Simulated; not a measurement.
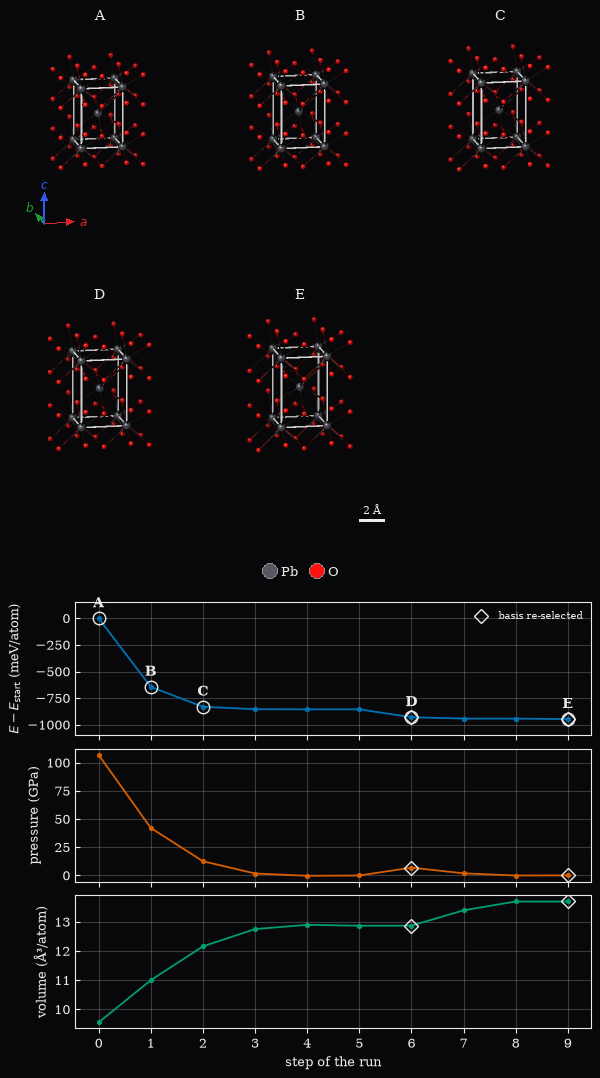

Frames of a relaxation of crystalline PbO₂ (a generated structure, set up in P4_2/nmc) (coarse preliminary run), marked on the history of the run. Style: ball-and-stick. Shown: the cell of the calculation, slightly off an axis.

Case: Zr → Pb on all its sites, cell and atoms relaxed.

Computed with DFT PBE, scalar-relativistic, plane waves, PAW.

Input
```yaml
crystal:
  lattice:
    - [3.399363899, 0.0, 0.0]
    - [0.0, 3.399363899, 0.0]
    - [0.0, 0.0, 4.9591068345]
  atoms:
    - { symbol: Pb, position: [0.0, 0.0, 0.0] }
    - { symbol: Pb, position: [0.5, 0.5, 0.5] }
    - { symbol: O, position: [0.0, 0.5, 0.3071893779] }
    - { symbol: O, position: [0.0, 0.5, 0.8071893779] }
    - { symbol: O, position: [0.5, 0.0, 0.6928106221] }
    - { symbol: O, position: [0.5, 0.0, 0.1928106221] }
basis:
  ecutwfc: 420
kpoints:
  mp_grid: { grid: [6, 6, 4] }
hamiltonian:
  xc: pbe
scf:
  occupations: { method: gaussian, width: 0.1 }
output:
  forces: true
  stress: true
  eigenvalues: true
relax:
  adjacent_minimum: "off"
  f_tol: 0.05
  max_steps: 60
  cell: { stress_tol: 0.5 }
```

Launched with:
```bash
dft run input.yaml --threads 1 --pin off --max-ram 2560MiB --backend cpu --events-out ev --progress --plain --runs-dir out
```

Q: What happens along the run?

A: The largest moves relative to the cell, 0.045 Å, are those of O3, O4, O5 and O6. O4 goes along +c. Pb stays in place. The volume changes by +43.4 %, with a = b 3.399 → 3.780 Å (+11.2 %), c 4.959 → 5.753 Å (+16.0 %). Near-neighbour distances that change, for instance: Pb1–O3 2.282 → 2.618 Å, Pb1–O4 1.950 → 2.169 Å. Bond angles that change, for instance: Pb1–O3–Pb1 96.3° → 92.4°. The space group stays P4_2/nmc (No. 137). The energy falls by 946 meV per atom in 7 accepted moves (9 points after the start). Largest force component: 1.8 eV/Å at the start, 0.015 eV/Å at the end. Pressure: 106.98 GPa at the start and 0.06 GPa at the end. The SCF was repeated twice at an unchanged geometry on a basis and grid sized afresh for the cell, which shifted the energy by 73.8 meV per atom at most. Cost: 33 s on 1 thread of AMD EPYC 7R43 64-Core Processor (Zen 3), with other jobs on the host, peak memory 0.44 GiB. Energy changes below include the shifts from bases selected anew. From step 0 to 1: volume +15.2 %, energy −643 meV per atom. From step 1 to 2: volume +10.5 %, energy −188 meV per atom. From step 2 to 6: volume +5.8 %, energy −98.1 meV per atom. From step 6 to 9: O atoms move most (0.06 Å), volume +6.5 %, energy −17.7 meV per atom.
